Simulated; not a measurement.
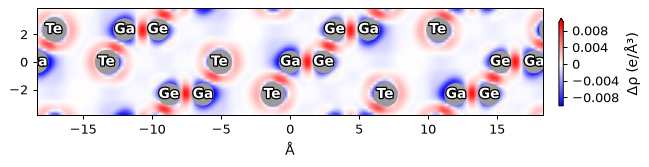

GaGeTe: difference of two self-consistent densities at the same geometry, ρ(r2SCAN) − ρ(PBE), on the (110) plane of the conventional cell. Grey discs cover the cores, where the PAW densities can't be compared. Cores are masked to 0.8 Å (Ga), 0.8 Å (Ge) and 0.9 Å (Te).

Space group R-3m. Spin-orbit coupling, left out here, splits and shifts the levels of such heavy elements, by tenths of an eV up to several eV. The cell comes from a database of computed structures, not from a measurement.

Both runs: unnamed code, scalar-relativistic, plane waves and PAW, same cutoff, k-points and PAW files (made with PBE).

How does the change of level move the electrons?

Against PBE, and outside the masked cores, the largest gain, 0.009 e/Å³, lies 1.2 Å from a gallium nucleus and 1.2 Å from a germanium one, and the largest loss lies at the edge of the masked core of Ga.
- Bader charges are Ga +0.51, Ge −0.06 and Te −0.45 e with PBE and Ga +0.57, Ge −0.07 and Te −0.50 e with r2SCAN.
- At this volume the pressure is 2 GPa with PBE and 0 GPa with r2SCAN.
- The gap on the mesh is 0.28 eV with PBE and 0.60 eV with r2SCAN.

Run times: 3.9 min (r2SCAN) and 3 min (base cell), on 2 threads of Arm Neoverse N1, on a shared host.
